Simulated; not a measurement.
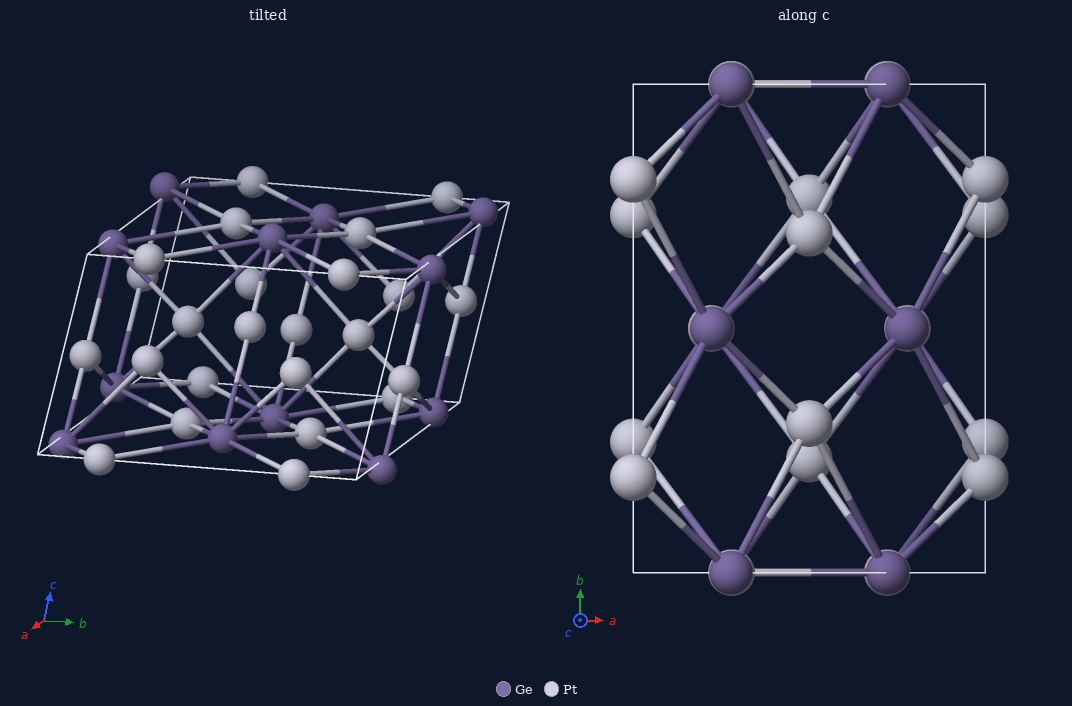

The crystal in a ball-and-stick representation, seen slightly off an axis and along the c axis. The conventional unit cell is drawn as a box. Cell: a = 7.867 Å, b = 7.892 Å, c = 5.478 Å, α = 90.00°, β = 133.69°, γ = 90.00°.

Explain the picture.

It has the composition GePt3. The symmetry is that of C2/m (No. 12), on a base-centred monoclinic lattice. Cell content 4 Ge, 12 Pt; Z = 4.

Provenance: a structure listed in the Materials Project. Earlier steps of the study, as a rule a relaxation of our own, may have changed the cell and positions, so they can lie some per cent off the listed ones. The program was used for an electronic-structure calculation on it.

A run of the r2SCAN single point behind this (8 atoms in its input) needed 1.8 min on 2 threads of Arm Neoverse V1, with a peak memory of 1.8 GiB. The host was shared with other jobs. The program was a development build.
